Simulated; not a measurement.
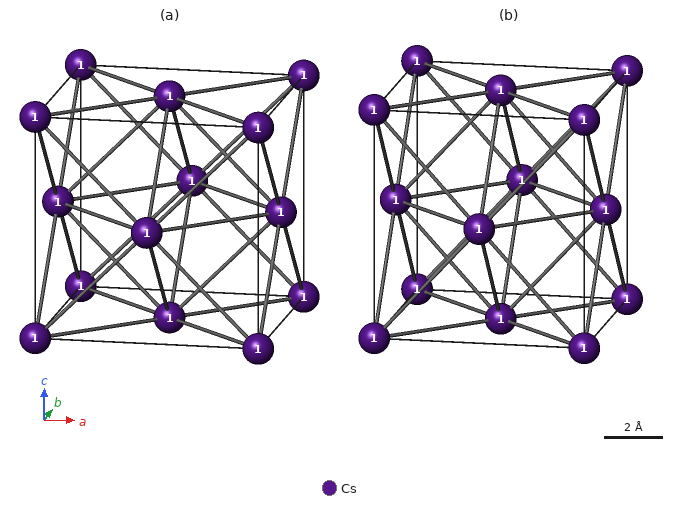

Left: a symmetric starting cell of Cs. Right: the same structure after one change, at the same scale. Style: ball-and-stick. Shown: the conventional cell (4 times the calculation's cell), slightly off an axis. Lengths and directions refer to the drawn axes.

All numbers below come from DFT PBEsol, scalar-relativistic, plane waves, PAW. Settings: plane-wave cutoff 420 eV; k-point mesh 8 × 8 × 8; occupations gaussian; smearing width 0.1 eV; no spin polarisation.

What was changed?

The cell is strained by +3.2 % along c and −5.8 % across it (volume −8.5 %), the atoms keeping their fractional coordinates. No relaxation follows. The starting cell wasn't computed here and needn't be at equilibrium, so pressure and forces aren't due to the change alone.

How do the computed properties respond?

The pressure is −0.1 GPa (not all of it need come from the change, since the unchanged cell can be under pressure at this level too). All forces vanish by symmetry. Among the bonded contacts that change: Cs–Cs 5.584 → 5.259 to 5.516 Å. The space group (tolerance 0.01 Å) goes from Fm-3m (No. 225) to I4/mmm (No. 139).

Timing: the PBEsol single point behind this took 9 s on one thread (processor not recorded). Launch command: `dft run input.yaml --threads 1 --pin off --max-ram 1331MiB --backend cpu --events-out ev --progress --plain --runs-dir out`. The program was a development build.
